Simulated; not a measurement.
## Geometry relaxation of Sn$_{4}$O (part 2 of 2)

The same run, continued: Sn$_{4}$O (slab, 5 atoms in the cell); DFT PBEsol, scalar-relativistic, plane waves, PAW, no spin polarisation; cutoff 420 eV, 9×9×1 k-mesh, Gaussian smearing of 0.1 eV. The structure derives from an entry of the Crystallography Open Database. The input holds or restrains some coordinates. It belongs to a series of runs on one base structure; here: O put at a bridge Sn-Sn site.

Geometry of the input (Å; fractional positions):
```
3.4135  0.0000  0.0000
0.3483  3.3957  0.0000
0.0000  0.0000  25.8617
Sn 0.5000  0.5000  0.3287
Sn 0.0000  0.0000  0.4171
Sn 0.5000  0.5000  0.5112
Sn 0.0000  0.0000  0.5944
O  -0.0000  0.5000  0.6385
```

```
WARN: The output density's exchange-correlation potential varies sharply where the density is thin. Do not read a vacuum level from v_tot or v_xc, or from such a field of the output density. On a cell that repeats whose density bears no net charge and no dipole along the vacuum's axis use v_es (v_loc + v_h of the components); under efield.dipole_correction with no amplitude use v_es + v_field, which holds any external_charges[].barrier, or the levels of the report's work_function block, which leave it out; under a non-zero efield.amplitude the vacuum is tilted and has no level; on a cell that repeats and bears such a dipole with no correction it is tilted too, and efield.dipole_correction with no amplitude gives each side of its ramp a level where efield: is served; in a cell that repeats whose density bears a net charge (total_charge, or a fill off its count) it is curved and has none; of a slab under crystal.periodic whose density bears no net charge use v_es, which has a level on each side, short of where the two are joined; of another it falls or rises all the way out and has none; of a slab beside external_charges read slab_vacuum_level instead, which it has where they leave it neutral. The grid or the basis barely resolves most such structure, and the values can differ between equally converged runs; as a rule a tighter scf.convergence.dr2_threshold does not remove it. Where the density itself ripples (under the LDA too) a higher basis.ecutwfc lessens it. The files hold the spikes' plane waves up to the density's cutoff. Files: v_tot_of_output_density and the like, and their columns of v_z.tsv (output.write_potential); v_xc_of_output_density and the like, and their columns of v_comp_z.tsv (output.write_potential_components). Measured: with its Gaussian average of σ = 0.25 Å subtracted twice, the exchange-correlation potential is over 0.1 eV at 3 of the grid points where the equally averaged density (valence and model cores) is under 1e-3 e/Å³, and 0.109 eV at the most among them, at an averaged density of 4.5e-7 e/Å³. See output.write_potential in the manual, Limitations
SCF converged after 8 iterations
Free energy (F): -24358.197489 eV
Harris-Foulkes:  -24358.197489 eV  (|F-HF|=2.55e-10)
Internal energy: -24358.183084 eV  (E = F + TS)
E sigma→0 (E₀):  -24358.190286 eV
Entropy (-TS):   -0.014405 eV (-2.881 meV/atom)
Fermi energy:    0.883446 eV
Dipole field:    D = -0.095327 V/Å  (p = -0.157922 e·Å, saw-weighted, corrected)
Work function:   Φ+ = 6.3930 eV   Φ− = 3.9277 eV
Levels:          The Fermi level and band energies are counted from a zero that moves with the ramp; work functions are not
--- Per-component energies (eV) ---
  E_band       = -929.479525
  E_kinetic    = 917.336264
  E_local      = -53368.275539  (includes V_loc(G=0)·N_el)
  E_nonlocal   = -74.226211
  E_hartree    = 26761.612825
  E_xc         = -1588.512311
  E_vxc        = -478.834389  (∫ρ·V_xc dr)
  E_paw        = -16408.803494  (= ΣΔE_a)
  E_vpaw       = -1448.114824  (= ΣTr[D̂ρ^β])
  E_aug_tail   = 0.002350  (compensation charges beyond the density's cutoff)
  E_efield     = 0.007527  (sawtooth field / dipole correction)
  E_vefield    = -0.593152  (∫n·V_field dr)
  E_ewald      = 19401.500859
  E_core_change = 1.174647  (= ΣΔE_core)
  E_smearing   = -0.014405  (= −TS)
  E_closure    = -0.000000  (closes the sum)
  Σ components = -24358.197489   (vs F -24358.197489, Δ=0.00e0)
--- Forces (eV/Å), atoms counted from 1 ---
  atom   1  Sn     0.00000000     0.00000000     0.16289418
  atom   2  Sn    -0.00000000     0.00000000    -0.16591785
  atom   3  Sn     0.00000000     0.00000000     0.00396250
  atom   4  Sn    -0.00000000     0.00000000    -0.00176561
  atom   5  O      0.00000000     0.00000000     0.00082376
  max |Σ_I F_I| component: 3.02e-6 eV/Å
--- Band table (eV; the first three rows and the last of 41) ---
  k-point 0: bands = ["-21.0169", "-20.8362", "-20.7740", "-20.7671", "-20.7443", "-20.7179", "-20.7117", "-20.7016", "-20.6888", "-20.6751", "-20.6447", "-20.6305", "-20.5929", "-20.5873", "-20.5852", "-20.5734", "-20.5645", "-20.5568", "-20.5129", "-20.5001", "-17.0059", "-10.0728", "-8.7241", "-6.7669", "-4.5839", "-3.0830", "-1.5405", "-1.4870", "-0.2362", "1.8908", "2.6807", "3.3707", "4.1445", "4.2067", "4.7972", "5.0271", "5.9058", "6.2789"]
  k-point 1: bands = ["-21.0022", "-20.8253", "-20.7702", "-20.7655", "-20.7361", "-20.7208", "-20.7136", "-20.7021", "-20.6790", "-20.6738", "-20.6462", "-20.6324", "-20.6222", "-20.5902", "-20.5748", "-20.5695", "-20.5598", "-20.5576", "-20.5198", "-20.5037", "-16.9368", "-9.9063", "-8.5695", "-6.6693", "-4.7042", "-3.3185", "-1.4597", "-1.4281", "-0.1047", "1.2436", "2.4250", "2.7423", "3.2162", "4.5281", "4.6002", "4.7262", "5.4951", "6.3144"]
  k-point 2: bands = ["-20.9789", "-20.8033", "-20.7664", "-20.7521", "-20.7293", "-20.7271", "-20.7182", "-20.6929", "-20.6748", "-20.6711", "-20.6575", "-20.6457", "-20.6235", "-20.5937", "-20.5772", "-20.5748", "-20.5604", "-20.5365", "-20.5198", "-20.5138", "-16.7564", "-9.4093", "-8.1274", "-6.5133", "-5.1004", "-3.4118", "-1.3934", "-1.2937", "-0.9857", "-0.0073", "1.2188", "2.2846", "3.4171", "3.6621", "4.8349", "5.0273", "5.1293", "5.9607"]
  k-point 40: bands = ["-20.9502", "-20.7881", "-20.7654", "-20.7486", "-20.7458", "-20.7039", "-20.6961", "-20.6874", "-20.6725", "-20.6492", "-20.6388", "-20.6276", "-20.6117", "-20.5905", "-20.5752", "-20.5706", "-20.5488", "-20.5433", "-20.5371", "-20.5286", "-16.7334", "-7.1514", "-6.2466", "-5.9554", "-5.1449", "-3.6760", "-3.3198", "-2.6126", "-2.0283", "-0.8876", "0.1571", "1.0482", "2.3063", "3.1638", "3.5952", "4.3536", "5.0811", "5.7493"]
--- Relaxed structure (3 steps of the walk, 3 accepted, 0 SCFs on fresh bases) ---
  F+E_penalty+E_count = -24358.19748870 eV   max|allowed force component| = 3.962e-3 eV/Å
  atoms:
    - { symbol: Sn, position: [0.4999999999999999, 0.49999999999999994, 0.3286709011] }
    - { symbol: Sn, position: [0.0, 0.0, 0.4171121904000001] }
    - { symbol: Sn, position: [0.4999999999999999, 0.49999999999999994, 0.5060180426685573] }
    - { symbol: Sn, position: [2.9019855548555552e-18, -2.268677184145107e-34, 0.5978538739621818] }
    - { symbol: O, position: [-6.938893903907228e-18, 0.49999999999999994, 0.6399899489061411] }
```

### Trajectory as extended XYZ (Å, eV, eV/Å), 3 frames, from step=1 to step=3
```
5
Lattice="3.4135 0.0000 0.0000 0.3483 3.3957 0.0000 0.0000 0.0000 25.8617" Properties=species:S:1:pos:R:3:forces:R:3 step=1 energy=-24358.13786
Sn    1.8809    1.6978    8.5000    0.0000   0.0000   0.2023
Sn    0.0000    0.0000   10.7872    0.0000   0.0000  -0.0614
Sn    1.8809    1.6978   13.2194    0.0000   0.0000  -0.5023
Sn    0.0000    0.0000   15.3723    0.0000   0.0000   0.8515
O     0.1742    1.6978   16.5123    0.0000   0.0000  -0.4898
5
Lattice="3.4135 0.0000 0.0000 0.3483 3.3957 0.0000 0.0000 0.0000 25.8617" Properties=species:S:1:pos:R:3:forces:R:3 step=2 energy=-24358.19684
Sn    1.8809    1.6978    8.5000    0.0000   0.0000   0.1682
Sn    0.0000    0.0000   10.7872    0.0000   0.0000  -0.1360
Sn    1.8809    1.6978   13.1072    0.0000   0.0000  -0.0283
Sn    0.0000    0.0000   15.4796    0.0000   0.0000   0.0838
O     0.1742    1.6978   16.5772    0.0000   0.0000  -0.0871
5
Lattice="3.4135 0.0000 0.0000 0.3483 3.3957 0.0000 0.0000 0.0000 25.8617" Properties=species:S:1:pos:R:3:forces:R:3 step=3 energy=-24358.19749
Sn    1.8809    1.6978    8.5000    0.0000   0.0000   0.1629
Sn    0.0000    0.0000   10.7872    0.0000   0.0000  -0.1659
Sn    1.8809    1.6978   13.0865    0.0000   0.0000   0.0040
Sn    0.0000    0.0000   15.4615    0.0000   0.0000  -0.0018
O     0.1742    1.6978   16.5513    0.0000   0.0000   0.0008
```

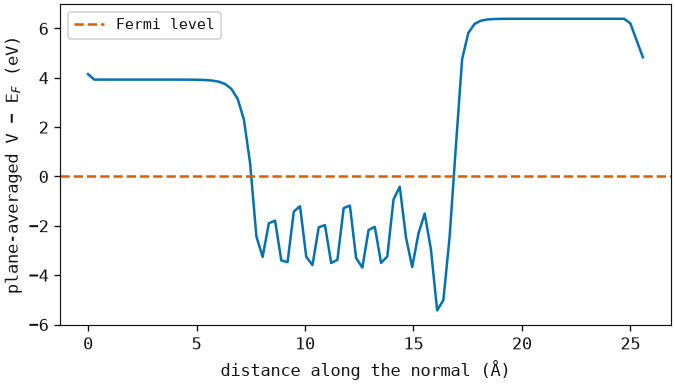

Figure 1. Plane average of the electrostatic potential energy of an electron across the cell, from the Fermi level. The vacuum level lies 6.39 eV above the Fermi level on the upper side and 3.93 eV on the lower.

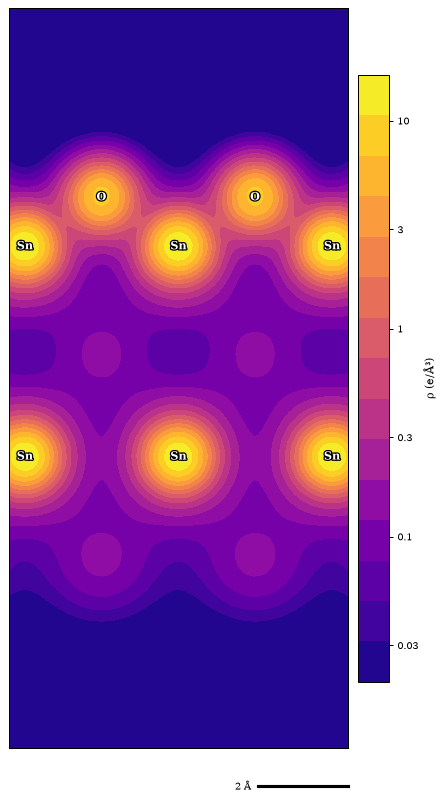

Figure 2. Valence charge density (pseudo) on the (100) plane of the calculation cell, a cut from vacuum to vacuum. Atoms in the plane: Sn and O. Sn–O (2.03 Å): ρ at the midpoint is about 0.73 e/Å³. The density dies away to nearly zero in the vacuum. In a PAW calculation such maps are meaningful between the atoms, not at the nuclei.

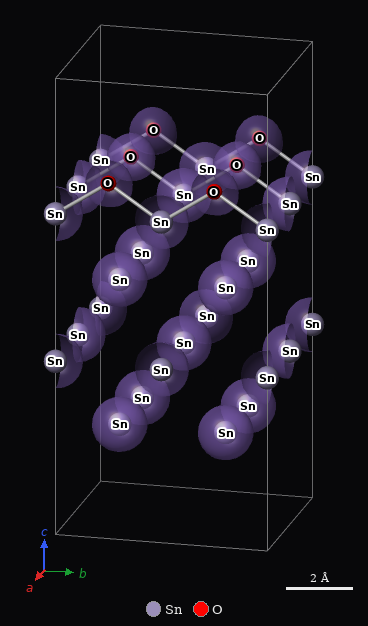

Figure 3. Isosurface of the valence pseudo-density at 1 e/Å³ (purple), seen slightly off an axis. Sticks mark near contacts. At this value the density breaks into separate islands; it holds about 65 % of the electrons treated as valence (semicore included). It is pinched off along the Sn–O (2.03 Å) contacts. On the grid the lowest density along these lines, outside the cores, is 0.73 e/Å³ (Sn–O, 2.03 Å).

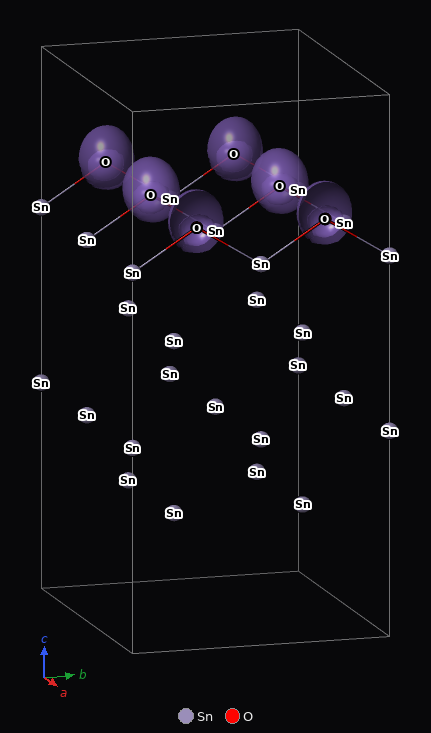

Figure 4. Isosurface of the ELF at 0.75 (purple), seen slightly off an axis. Core shells and regions of very low density are left out. Sticks mark near contacts. Values along some short contacts: Sn–O (2.03 Å): the ELF is about 0.25 at the midpoint (no shared pair; the contact is polar).

### Results in brief

```csv
quantity,value
outcome,converged under the restraints of the input
electrons treated,62
free energy,−24358.1975 eV
"work function, top face",6.39 eV
"work function, bottom face",3.93 eV
Fermi energy,0.883 eV
gap on the k-point mesh,none (metallic)
final volume,299.77 Å³
work function (upper face),6.39 eV
"largest force (length of the vector) at the end, held atoms and coordinates included",0.166 eV/Å
wall time,6.1 min
peak memory,0.69 GiB
```

### Remarks

Warnings of the run: the exchange-correlation potential is rough where the density is thin.

Hardware used: one thread of Intel Xeon at 2.5 GHz (Skylake/Cascade Lake). The host was shared with other jobs. The program was a development build.
